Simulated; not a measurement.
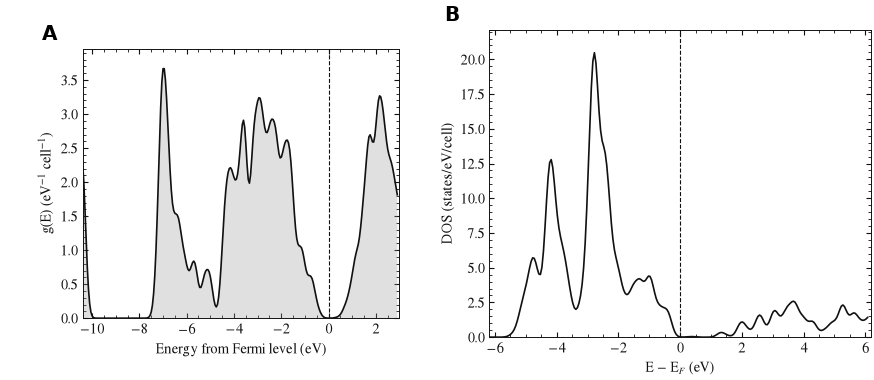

Two computed total densities of states (energies from the Fermi level, put mid-gap where there is a gap; curves built from the levels of the k mesh are broadened by Gaussians of 0.3 to 0.4 eV).

Match each plot to its system.
1. AgBr, space group I4/mmm, 4 atoms in the cell; PBE, the program
2. Ga₂AsP, space group R3m (No. 160), 4 atoms in the cell; LDA, the program

A is 2 (Ga₂AsP: gap 0.8 eV, 4 atoms in the cell); B is 1 (AgBr: gap 0.7 eV, 4 atoms in the cell).

Of two timed runs behind this (inputs of 4 atoms), the shorter took 8.7 s of wall time and the longer 19 s, on 2 threads of Arm Neoverse N1 or Arm Neoverse V2. The hosts were shared, and the program was a development build.
